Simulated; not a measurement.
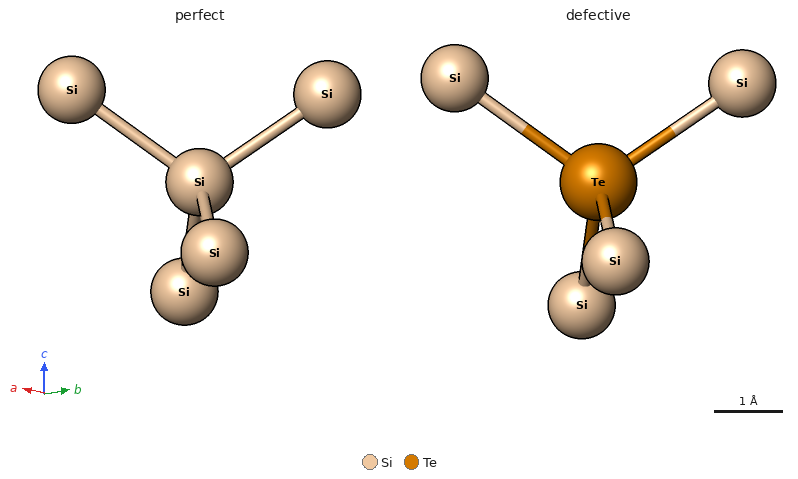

Left: perfect Si. Right: the same region with one point defect, after relaxing the atoms in a supercell of 32 sites. A ball-and-stick model of the atoms within 3.8 Å of one point, seen from a free direction.

Theory: DFT LDA, scalar-relativistic, plane waves, PAW. Set-up: plane-wave cutoff 420 eV; k-point mesh 3 × 3 × 3; occupations gaussian; smearing width 0.02 eV; no spin polarisation. The cell is small and the k-mesh coarse, so the numbers are rough. The axes drawn are those of the host's conventional cell.

Question: What kind of defect was made?

Answer: A silicon atom is replaced by tellurium.

The charge state of the cell is 0.

Question: What does the relaxation do around it?

Answer: In the host the Si atom has 4 Si at 2.34 Å; the Te atom ends with 4 Si at 2.63 Å. Of the host's atoms, a silicon atom moves furthest from its site, by 0.29 Å.

Timing: of two of the runs behind this (inputs of 32 atoms), the shorter took 38 s of wall time and the longer 5.5 min, on 4 threads of Intel Xeon at 2.1 GHz (Emerald Rapids). The machines were shared with other jobs. The program was a development build.
